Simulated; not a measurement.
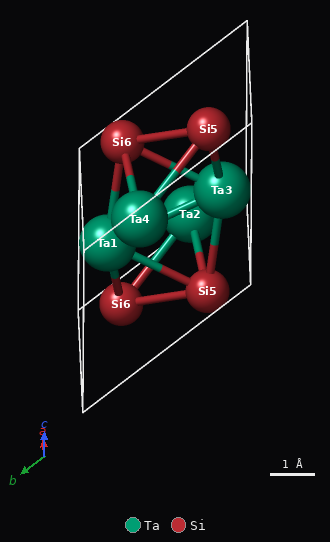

Fig. 1: The input geometry (ball-and-stick view of the cell of the calculation, seen at an oblique angle; atoms are numbered from 1 in the order of the input). An atom can appear more than once, as a periodic image. Near neighbours in the periodic cell (some may lie outside the picture): Ta has 4 Si at 2.64 Å and 3 Ta at 2.86 to 2.96 Å; Si has 2 Si at 2.54 Å and 8 Ta at 2.64 Å.

**Band-structure calculation, with input and output: Ta2Si**

System: Ta2Si (I4/mcm, 6 atoms in the cell).
Method: DFT PBE, scalar-relativistic, plane waves, PAW, no spin polarisation.

The structure comes from a database or a generator, so it may or may not be a known phase. Figures and captions count atoms from 1; the log counts them from 0 in places.

## Log
```
scf.n_extra_bands = 15 over 30 filled bands (N_el = 60.0): the run solves 45 bands
Engine: dft, x86_64-unknown-linux-gnu
Pseudopotentials: kind: paw
Pseudopotential: Ta, paw, valence charge 13, recommended cutoff 420 eV (normal), Ta.paw
Pseudopotential: Si, paw, valence charge 4, recommended cutoff 420 eV (normal), Si.paw
Functional definition: PBE
  parameter kappa = 0.804
  parameter beta = 0.06672455060314922
  exchange = pbe_x(kappa = kappa, mu = beta*pi^2/3)
  correlation = pbe_c(beta = beta)
Crystal: 6 atoms, lattice volume = 97.455 Å³
Basis set: ecut = 420 eV, 1945 PW (Γ), exchange–correlation on 72×72×72 points (8 copies of the dense FFT grid, shifted against one another)
Bands: 45, of which v1, the nominal top of the filled ones, is band 30 counted from 1 (29 counted from 0)
Symmetry: 16 space group operations
Space group: I4/mcm (ITA 140), of the structure as read, at distance tolerance 4.6e-5 Å
k-points: 102 of 1000
Non-local potential: Ta, projectors of the file, l = 0: 3, l = 1: 2, l = 2: 2, l = 3: 1
Non-local potential: Si, projectors of the file, l = 0: 2, l = 1: 2, l = 2: 2
PAW form: soft (Blöchl's): semilocal exchange-correlation on the pseudo side does not see the compensation charge
PAW one-centre angular grid: Ta, 590 points (default); XC on 64 Gauss nodes
PAW one-centre angular grid: Si, 110 points (default); XC on 64 Gauss nodes
Initial density: superposition of atomic densities (neutral atoms: chi_scale 0, normalization atom), corrected by the library's trained network
Initial wavefunctions: pseudopotential atomic-orbital guess
Functional: x = pbe(κ = 0.804, μ = 0.2195149727645171), c = pbe(β = 0.06672455060314922)
SCF iter   1: F=—  HF=-41004.001744 eV  |F-HF|=—  |Δ(HF+E_count)|=         —  Δρ=3.10e-3  dr2=7.10e-3  ethr=1.77e-3  ⟨swp⟩=5.3  Hψ=19291  notcnv=0  defer=119
preconditioner: auto → Kerker (q_TF=auto, 2.516 Å⁻¹)  [metal: Δε(μ)=0.007 eV  Ē_g=7.440 eV  σ=0.100 eV  W_gap=0.04  n_scr=18 (ndim 8)  ℏωp=19.9 eV  f_vac=0.000  D(μ)=3.28/eV (n_scr^D=16)]
SCF iter   2: F=—  HF=-41004.001608 eV  |F-HF|=—  |Δ(HF+E_count)|=   1.35e-4  Δρ=1.92e-3  dr2=3.39e-3  ethr=1.18e-5  ⟨swp⟩=2.2  Hψ=7312  notcnv=0  defer=147
SCF iter   3: F=—  HF=-41004.001294 eV  |F-HF|=—  |Δ(HF+E_count)|=   3.14e-4  Δρ=2.11e-4  dr2=4.91e-5  ethr=5.65e-6  ⟨swp⟩=2.0  Hψ=5133  notcnv=0  defer=147
SCF iter   4: F=—  HF=-41004.001292 eV  |F-HF|=—  |Δ(HF+E_count)|=   1.68e-6  Δρ=9.76e-5  dr2=1.16e-5  ethr=8.19e-8  ⟨swp⟩=2.3  Hψ=5251  notcnv=0  defer=147
SCF iter   5: F=—  HF=-41004.001291 eV  |F-HF|=—  |Δ(HF+E_count)|=   1.08e-6  Δρ=1.07e-5  dr2=2.38e-7  ethr=1.93e-8  ⟨swp⟩=2.0  Hψ=5247  notcnv=0  defer=147
SCF iter   6: F=-41004.001291 eV  HF=-41004.001291 eV  |F-HF|=2.71e-9  |Δ(HF+E_count)|=   5.28e-8  Δρ=1.75e-6  dr2=4.39e-9  ethr=1.67e-10  ⟨swp⟩=9.9  Hψ=18811  notcnv=0
SCF 1 converged in 6 iterations: F = -41004.001291 eV  dr2 = 4.39e-9
  greatest PAW one-centre occupation: 0.999 electrons in one spin orbital (limit 2), on the Ta atom at site 2 (counted from 0), in its partial waves of l = 0
NSCF: frozen V_eff on 115 k-points
NSCF: frozen V_eff on 163 k-points
SCF converged after 6 iterations
Free energy (F): -41004.001291 eV
Harris-Foulkes:  -41004.001291 eV  (|F-HF|=2.71e-9)
Internal energy: -41003.984834 eV  (E = F + TS)
E sigma→0 (E₀):  -41003.993063 eV
Entropy (-TS):   -0.016457 eV (-2.743 meV/atom)
Fermi energy:    17.340080 eV
--- Per-component energies (eV) ---
  E_band       = -432.246301
  E_kinetic    = 1550.998733
  E_local      = -2514.851704  (includes V_loc(G=0)·N_el)
  E_nonlocal   = 107.658749
  E_hartree    = 898.639425
  E_xc         = -988.916391
  E_vxc        = -915.943021  (∫ρ·V_xc dr)
  E_paw        = -34612.171068  (= ΣΔE_a)
  E_vpaw       = -457.388199  (= ΣTr[D̂ρ^β])
  E_aug_tail   = 0.000578  (compensation charges beyond the density's cutoff)
  E_ewald      = -5445.343157
  E_smearing   = -0.016457  (= −TS)
  E_closure    = 0.000000  (closes the sum)
  Σ components = -41004.001291   (vs F -41004.001291, Δ=0.00e0)
--- Forces (eV/Å), atoms counted from 1 ---
  atom   1  Ta     0.00018484    -0.00018484     0.00000000
  atom   2  Ta     0.00018484     0.00018484     0.00000000
  atom   3  Ta    -0.00018484     0.00018484    -0.00000000
  atom   4  Ta    -0.00018484    -0.00018484     0.00000000
  atom   5  Si     0.00000000    -0.00000000    -0.00000000
  atom   6  Si     0.00000000     0.00000000     0.00000000
  max |Σ_I F_I| component: 1.32e-16 eV/Å
--- Stress (GPa, compression-positive) ---
       -0.009686      -0.000000      -0.000000
       -0.000000      -0.009686       0.000000
       -0.000000       0.000000       0.019846
  P = ⅓ Tr σ = 0.0002 GPa (0.002 kbar)
--- Band table (eV; the first three rows and the last of 102) ---
  k-point 0: bands = ["-50.4958", "-50.4602", "-50.4208", "-50.4208", "-17.1915", "-17.1915", "-17.1845", "-17.1373", "-17.1373", "-17.1031", "-17.1016", "-16.9964", "-16.8766", "-16.6450", "-16.6178", "-16.6178", "5.3619", "9.9077", "12.3904", "12.6086", "13.0940", "13.0940", "14.7901", "14.7901", "14.8568", "14.8568", "14.8824", "15.3407", "17.5408", "17.5477", "18.2344", "18.6558", "18.6558", "18.8941", "18.8941", "19.0007", "20.8849", "21.5927", "22.6760", "22.9364", "23.0051", "23.1764", "23.1764", "23.4590", "23.4590"]
  k-point 1: bands = ["-50.4945", "-50.4602", "-50.4221", "-50.4208", "-17.2148", "-17.1919", "-17.1626", "-17.1475", "-17.1375", "-17.0946", "-17.0900", "-17.0021", "-16.8634", "-16.6477", "-16.6312", "-16.6184", "5.4438", "9.9606", "12.1608", "12.1803", "13.3132", "13.4885", "14.6426", "14.7012", "14.7985", "14.8584", "14.9412", "15.3670", "17.3234", "17.5807", "18.1387", "18.2930", "18.5179", "19.0009", "19.3433", "19.3718", "21.1587", "21.6168", "22.4495", "22.6509", "22.7173", "23.0128", "23.2091", "23.2839", "23.8145"]
  k-point 2: bands = ["-50.4909", "-50.4599", "-50.4261", "-50.4208", "-17.2275", "-17.1898", "-17.1707", "-17.1505", "-17.1381", "-17.0803", "-17.0584", "-17.0164", "-16.8311", "-16.6664", "-16.6559", "-16.6201", "5.6746", "10.1093", "11.5238", "11.8501", "13.6463", "13.6693", "14.4512", "14.6973", "14.8390", "14.8608", "15.0674", "15.1566", "17.1575", "17.6811", "17.8816", "17.9476", "18.1593", "19.3839", "19.8144", "20.1343", "21.4585", "21.6809", "22.0197", "22.1610", "22.3833", "22.9214", "22.9324", "23.0418", "24.1932"]
  k-point 101: bands = ["-50.4536", "-50.4536", "-50.4461", "-50.4444", "-17.3379", "-17.2965", "-17.1754", "-17.1057", "-17.1057", "-17.0213", "-16.9598", "-16.8958", "-16.7428", "-16.7428", "-16.7172", "-16.7172", "7.3684", "10.2259", "11.0458", "11.0458", "11.5308", "13.7413", "13.7413", "14.0777", "15.1171", "15.9180", "16.3039", "16.3234", "16.3612", "16.3612", "17.1357", "17.5892", "18.0464", "18.0464", "19.9621", "20.7231", "20.7231", "20.7496", "20.8953", "20.8953", "21.7331", "23.1082", "23.3554", "24.8127", "26.0066"]
--- Löwdin populations: 6 sites ---
  site symbol       q [e]
     0     Ta     12.7734
     1     Ta     12.7734
     2     Ta     12.7734
     3     Ta     12.7734
     4     Si      4.1719
     5     Si      4.1719
  spilling = 0.009373 (of n_electrons = 60.000000)
--- Bader charges: 6 sites ---
  site symbol  charge [e]  shift [e]
     0     Ta      0.6107     0.0012
     1     Ta      0.6107     0.0012
     2     Ta      0.6107     0.0012
     3     Ta      0.6107     0.0012
     4     Si     -1.2212     0.0023
     5     Si     -1.2217     0.0023
  estimated error of the sums over rays = 6.2e-4 e
```

## File bader_charges.tsv
```
# site	symbol	x_ang	y_ang	z_ang	partial_charge_e	electrons	volume_ang3	relative_density_drop	shared_charge_e	partial_wave_shift_e
# quadrature_error_electrons = 6.2e-4
0	Ta	2.0850	1.0114	2.5413	0.61073	72.38927	16.46	-	0.61073	0.00116
1	Ta	-1.0114	2.0850	2.5413	0.61073	72.38927	16.46	-	0.61073	0.00116
2	Ta	1.0114	2.0850	0.0000	0.61075	72.38925	16.46	-	0.61075	0.00116
3	Ta	4.1077	1.0114	0.0000	0.61072	72.38928	16.46	-	0.61072	0.00116
4	Si	0.0000	0.0000	1.2706	-1.22119	15.22119	15.80	-	-1.22119	0.00231
5	Si	0.0000	0.0000	3.8119	-1.22173	15.22173	15.81	-	-1.22173	0.00231
```

## File populations.tsv
```
# site	symbol	l	j	q
# orbitals = lowdin
# n_electrons = 60.000000
# spilling = 0.009373
0	Ta	0_5S	-	1.949559
0	Ta	0_6S	-	0.698771
0	Ta	1_5P	-	5.986568
0	Ta	2_5D	-	4.138536
1	Ta	0_5S	-	1.949559
1	Ta	0_6S	-	0.698771
1	Ta	1_5P	-	5.986568
1	Ta	2_5D	-	4.138536
2	Ta	0_5S	-	1.949559
2	Ta	0_6S	-	0.698771
2	Ta	1_5P	-	5.986568
2	Ta	2_5D	-	4.138536
3	Ta	0_5S	-	1.949559
3	Ta	0_6S	-	0.698771
3	Ta	1_5P	-	5.986568
3	Ta	2_5D	-	4.138536
4	Si	0_3S	-	1.148922
4	Si	1_3P	-	3.023012
5	Si	0_3S	-	1.148922
5	Si	1_3P	-	3.023012
```

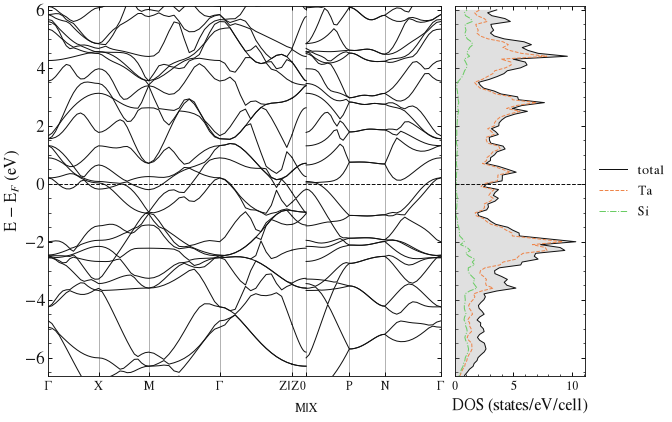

Fig. 2: Band structure along Γ–X–M–Γ–Z|Z0–M|X–P–N–Γ and density of states (projected on Löwdin-orthogonalised atomic shells), with energies from the Fermi level. Bands cross the Fermi level: a metal at this level of theory.

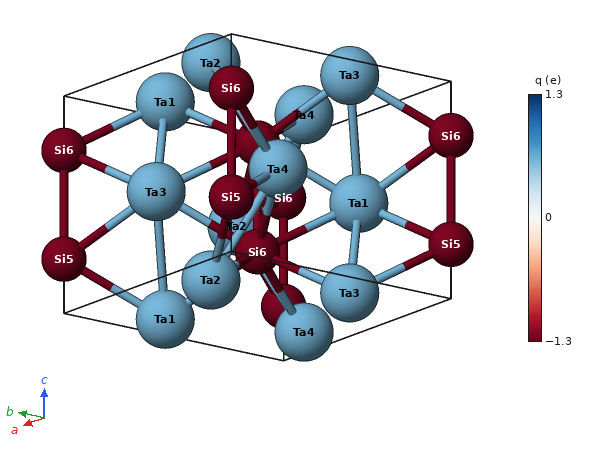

Fig. 3: Bader charges, as the colour of each atom (ball-and-stick view of the cell 2 times as large as that of the calculation, set on its symmetry axes, seen at an oblique angle; atoms are numbered from 1 in the order of the input). By element: Ta +0.61 and Si −1.22 e.

The run was set up as follows.

## Input file
```yaml
crystal:
  lattice:
    - [-3.0963217615, 3.0963217615, 2.5412667226]
    - [3.0963217615, -3.0963217615, 2.5412667226]
    - [3.0963217615, 3.0963217615, -2.5412667226]
  atoms:
    - { symbol: Ta, position: [0.663315679, 0.836684321, 0.5] }
    - { symbol: Ta, position: [0.836684321, 0.336684321, 0.173368642] }
    - { symbol: Ta, position: [0.336684321, 0.163315679, 0.5] }
    - { symbol: Ta, position: [0.163315679, 0.663315679, 0.826631358] }
    - { symbol: Si, position: [0.25, 0.25, 0.0] }
    - { symbol: Si, position: [0.75, 0.75, 0.0] }
basis:
  ecutwfc: 420
kpoints:
  mp_grid: { grid: [10, 10, 10] }
  band_path:
    path:
      - [[0.0, 0.0, 0.0], [0.0, 0.0, 0.5], [-0.5, 0.5, 0.5], [0.0, 0.0, 0.0], [0.41840242, 0.41840242, -0.41840242]]
      - [[-0.41840242, 0.58159758, 0.41840242], [-0.5, 0.5, 0.5]]
      - [[0.0, 0.0, 0.5], [0.25, 0.25, 0.25], [0.0, 0.5, 0.0], [0.0, 0.0, 0.0]]
    npoints: 14
hamiltonian:
  xc: pbe
scf:
  occupations: { method: gaussian, width: 0.1 }
  n_extra_bands: 15
output:
  forces: true
  stress: true
  eigenvalues: true
  populations: true
  dos: { projected: true, de: 0.02, nscf_kmesh: { grid: [12, 12, 12] } }
  bader: true
```

Launch command:
```bash
dft run input.yaml --threads 1 --pin off --max-ram 2560MiB --backend cpu --events-out ev --progress --plain --runs-dir out
```

## Summary

```csv
quantity,value
outcome,converged
space group (tolerance 0.01 Å),I4/mcm (140)
electrons treated,60
free energy,−41004.0013 eV
Fermi energy,17.340 eV
gap on the k-point mesh,none (metallic)
pressure,0.00 GPa
largest force (length of the vector),under 0.001 eV/Å
hardware,"1 thread of Intel Xeon @ 2.50GHz (Skylake/Cascade Lake), 189 GiB of memory available, shared host"
wall time,4.5 min
peak memory,0.73 GiB
```

## Remarks

Spin–orbit coupling is left out, which matters for Ta.
